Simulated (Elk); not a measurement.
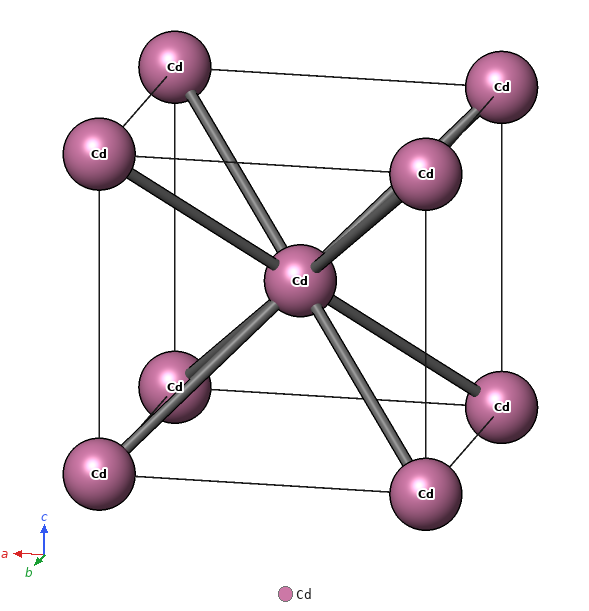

We look at a ball-and-stick model of the crystal from a general direction. The drawn cell (a repeat of the simulation cell) is drawn as a box.

What structure is drawn here?

The element is cadmium. Strictly the space group is I4/mmm (No. 139, within 0.01 Å). It is a distorted form of a body-centred cubic structure, space group Im-3m (No. 229) within 0.25 Å: body-centred cubic (W type). The cell holds two atoms. Cd is linked to eight Cd in a cubic arrangement. The bonds build a three-dimensional framework.

The starting point was a structure listed in the Materials Project. The cell was then strained or its atoms displaced on purpose. It was the input of a calculation with Elk.

Run time: the Elk run behind this took 28 s of wall time on one thread of Arm Neoverse V1. The command was `OMP_NUM_THREADS=1 elk`. The host was shared with other jobs, which can slow a run.
